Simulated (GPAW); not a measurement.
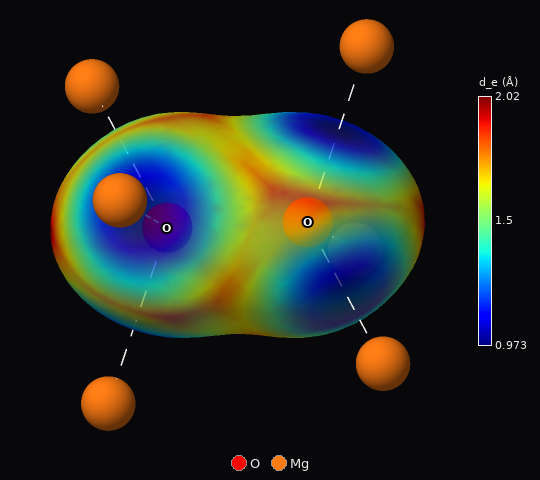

Hirshfeld surface computed for one O2 unit (covalently bonded non-metal atoms) in MgO$_{2}$ (Pa-3), coloured by d_e. Dashed lines lead to the closest neighbours outside.

The surface is where the fragment's share of the procrystal density (the sum of the densities of spherically averaged neutral Hartree-Fock atoms) equals one half. d_i and d_e are the distances from the surface to the nearest nucleus inside and outside.

The cell is taken from a cell listed in the Materials Project, as set up for an electronic-structure calculation.

```cif
data_structure
_symmetry_space_group_name_H-M 'Pa-3'
_symmetry_Int_Tables_number 205
_cell_length_a 4.8286
_cell_length_b 4.8286
_cell_length_c 4.8286
_cell_angle_alpha 90.000
_cell_angle_beta 90.000
_cell_angle_gamma 90.000
_cell_volume 112.58
loop_
_atom_site_label
_atom_site_type_symbol
_atom_site_symmetry_multiplicity
_atom_site_Wyckoff_symbol
_atom_site_fract_x
_atom_site_fract_y
_atom_site_fract_z
_atom_site_occupancy
Mg1 Mg 4 a 0.00000 0.00000 0.00000 1
O1 O 8 c 0.58942 0.91058 0.08942 1
```

Question: What is the shortest distance from the fragment to an atom outside it?

Answer: O–Mg, 2.07 Å.

Question: How is the surface shared among contacts (nearest atom inside ··· nearest atom outside)?

Answer: O···Mg 89 %, O···O 11 %. The surface faces 6 neighbours with more than 2 % of its area each: 6 Mg.

Question: Give the size and shape of the surface.

Answer: It encloses about 13.4 Å³, has an area of about 29 Å² and a globularity of 0.95 (1 for a sphere).

The PBE single point behind this (12 atoms in its input) needed 3 min of wall time on one thread of Intel Xeon Platinum 8559C (Emerald Rapids). The host was shared with other jobs.
